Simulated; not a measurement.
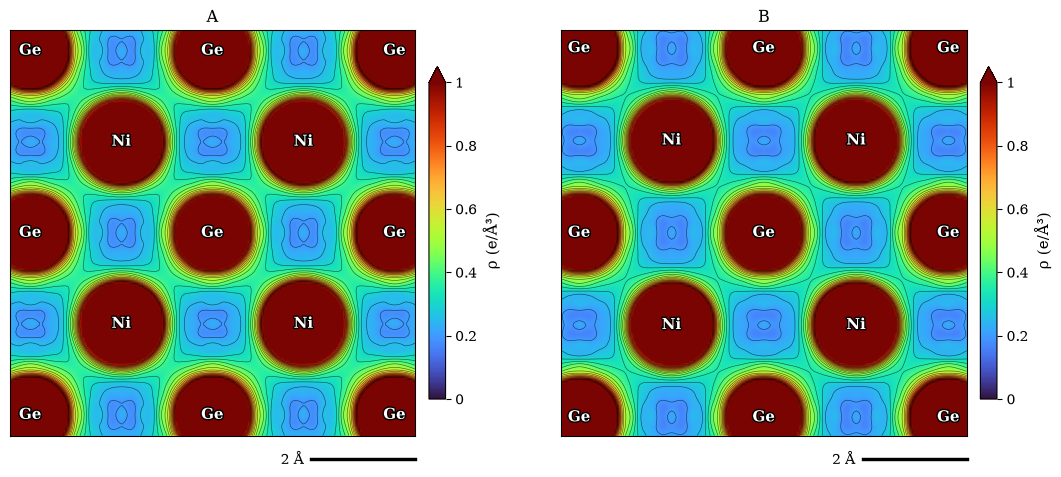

Ni$_{3}$Ge. The valence pseudo-density of two cells that differ in size, on the (100) plane of each (indices in the axes of the calculation cell), at one length scale and on one colour scale: B has 11.2 Å³ an atom and A 10.8.

Level of theory: Kohn-Sham DFT of a periodic cell, PBEsol, built-in PAW.

In a PAW calculation such maps are meaningful between the atoms, not at the nuclei.

Q: What changes from the larger cell to the smaller?

A: From the larger cell to the smaller, the shortest Ni–Ge contact goes from 2.51 to 2.48 Å, and the density at its midpoint from 0.35 to 0.37 e/Å³; the pressure goes from −5 to 3.6 GPa.

Cost: of two timed runs behind this (PBEsol single point), the shorter needed 9.1 s of wall time and the longer 11 s, on one thread of Intel Xeon at 2.3 GHz. Shared hosts; development build.
